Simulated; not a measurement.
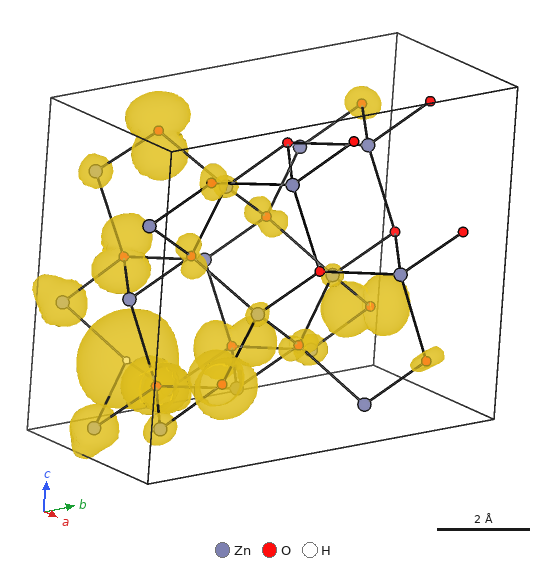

The picture shows: Zn18HO18 (cell with a defect). Isosurface of the magnetisation density (up minus down) at +0.008 e/Å³ (yellow), seen slightly off an axis. Sticks mark near contacts.

Spin-polarised.

The calculation used DFT PBE, scalar-relativistic, plane waves, PAW.

Core electrons are frozen (PAW), and the valence fields are smoothed inside the atomic spheres.

```
Zn O H
1.0
    -4.91909    2.84004    5.29323
     0.00000   -5.68007    5.29323
     4.91909    2.84004    5.29323
Zn O H
18 18 1
Direct
  0.38919 0.71953 0.38946
  0.71956 0.38914 0.38947
  0.05320 0.71976 0.72012
  0.05638 0.05633 0.38203
  0.38919 0.38912 0.71986
  0.71984 0.71973 0.05345
  0.71985 0.05310 0.72010
  0.05637 0.38164 0.05669
  0.38175 0.05629 0.05665
  0.44331 0.44324 0.11083
  0.77473 0.10709 0.10747
  0.11058 0.44325 0.44361
  0.10718 0.77467 0.10747
  0.44333 0.11051 0.44360
  0.77738 0.44245 0.77764
  0.77737 0.77729 0.44280
  0.10720 0.10711 0.77508
  0.44255 0.77729 0.77763
  0.51462 0.84771 0.51488
  0.84779 0.51453 0.51489
  0.17964 0.84583 0.84620
  0.18053 0.18045 0.51579
  0.51462 0.51454 0.84805
  0.84590 0.84582 0.17989
  0.84591 0.17954 0.84619
  0.18051 0.51539 0.18081
  0.51544 0.18044 0.18080
  0.56945 0.56939 0.23665
  0.89253 0.23601 0.23639
  0.23639 0.56941 0.56975
  0.23609 0.89251 0.23637
  0.56947 0.23631 0.56975
  0.90503 0.56657 0.90528
  0.90503 0.90493 0.56694
  0.23611 0.23603 0.89289
  0.56670 0.90492 0.90526
  0.20212 0.20217 0.20273
```

Where is the spin, and how is it ordered?

Answer. The largest spin moments sit on H: +0.4 μB in one cell of 37 atoms, with smaller moments on other sites: O (up to +0.08 μB): with much of the spin spread outside that site. The cell of the calculation (37 atoms) carries 1.0 μB of net spin moment.

Timing: the PBE relaxation behind this (37 atoms in its input) took 6.8 min of wall time on 4 threads of AMD EPYC 7R43 (Zen 3), with a peak memory of 2.2 GiB. The command was `dft run input.yaml --threads 4 --pin off --max-ram 10240MiB --backend cpu --events-out ev --progress --plain --runs-dir out`. The host was shared, and the program was a development build.
